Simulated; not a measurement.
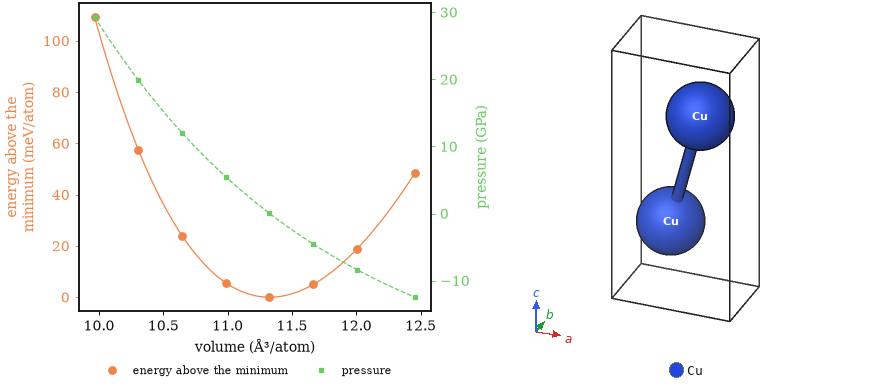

Plotted: energy above the minimum and pressure against volume for Cu, space group P6_3/mmc (No. 194). The conventional cell is drawn beside the plot.

Cell as given: a = 2.521 Å, b = 2.521 Å, c = 4.117 Å, α = 90.00°, β = 90.00°, γ = 120.00°; 2 atoms.

How it was computed, with an electronic-structure code: third-order Birch-Murnaghan fit to density functional energies at scaled volumes of the given relaxed cell, shape and atoms relaxed at each volume (as far as symmetry leaves them free); energies count from the fitted minimum; plane waves with PAW datasets, Γ-centred k mesh. Level: PBEsol, no spin polarisation.

- wave cutoff: 420 eV
- k mesh: 18×18×10
- occupations: Gaussian
- smearing width: 0.1 eV

### How stiff is the solid, and where is its volume at rest?

A third-order Birch–Murnaghan fit gives V0 = 11.33 Å³/atom, B0 = 166 GPa and B′ = 5.0.

### How does the pressure vary with volume?

It falls from 29.27 GPa at volume 9.966 Å³/atom to −12.48 GPa at 12.457 Å³/atom, and changes sign near 11.33 Å³/atom.

### Is there a gap?

No, the levels on the k mesh show a metal at every point.

Wall time of the runs with 2 atoms in the input, where recorded: PBEsol fixed-volume relaxation (7 runs), 5.7 to 8.1 s each on one thread of Intel Xeon 6975P-C (Granite Rapids); PBEsol cell relaxation, 31 s on one thread of Intel Xeon Platinum 8259CL (Skylake/Cascade Lake). This isn't a like-for-like benchmark. The hosts were shared, and the program was a development build.
